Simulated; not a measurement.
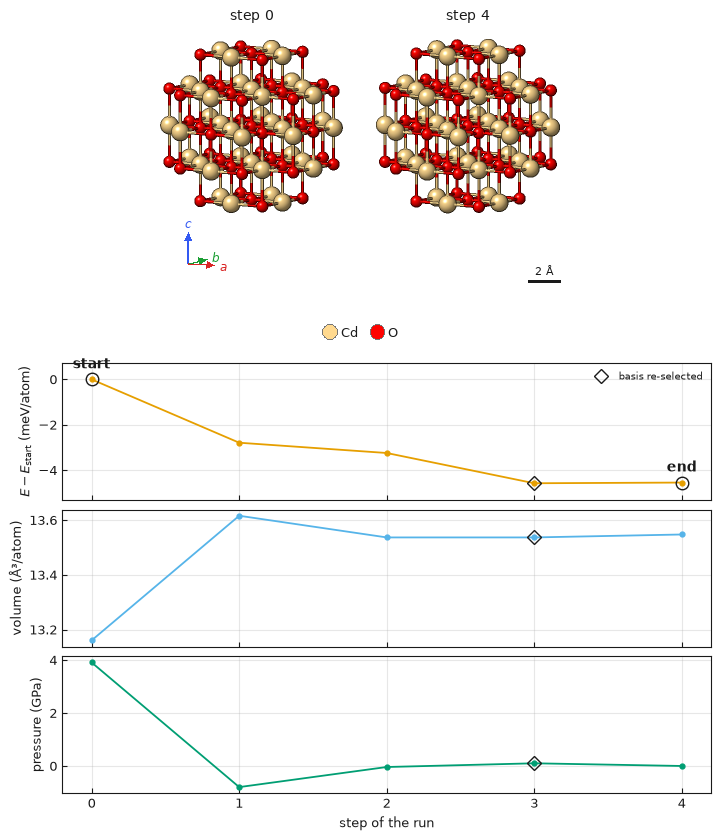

First and last geometry of a relaxation of crystalline CdO (built on the database_225 type), with the history of the run. Style: ball-and-stick. Shown: the conventional cell (4 times the calculation's cell), from a free direction. Lengths and directions refer to the drawn axes.

Case: structure listed in a database for this formula (Fm-3m, No. 225).

The calculation used an electronic-structure code, DFT PBE, scalar-relativistic, plane waves, PAW. Set-up: plane-wave cutoff 420 eV; k-point mesh 20 × 20 × 20; occupations gaussian; smearing width 0.1 eV; no spin polarisation; cell and atoms relaxed; force threshold 0.01 eV/Å; at most 80 steps.

Question: What do the curves and the structures tell?

Answer: The run was cut off at its time limit before it had confirmed the relaxation, so the last structure need not be the relaxed one. The atoms keep their places relative to the cell (all moves are under 0.005 Å). The drawn cell changes as follows: a = b = c 4.722 → 4.768 Å (+1.0 %); the volume changes by +2.9 %. Among the contacts that change: Cd–O 2.361 → 2.384 Å. The space group stays Fm-3m (No. 225). Over 3 accepted moves (4 points after the start) the energy falls by 4.5 meV per atom. All forces vanish by symmetry, so only the cell relaxes. Pressure: 3.91 GPa at the start and 0.00 GPa at the end. At 1 point the geometry stayed and the basis and grid were re-selected for the new cell (energy shift of 1.3 meV per atom at most each time).

The PBE cell relaxation behind this (2 atoms in its input) was stopped at its time limit after 2.2 min of wall time on one thread (processor not recorded). The command was `dft run input.yaml --threads 1 --pin off --max-ram 2560MiB --backend cpu --events-out ev --progress --plain --runs-dir out`. The program was a development build.
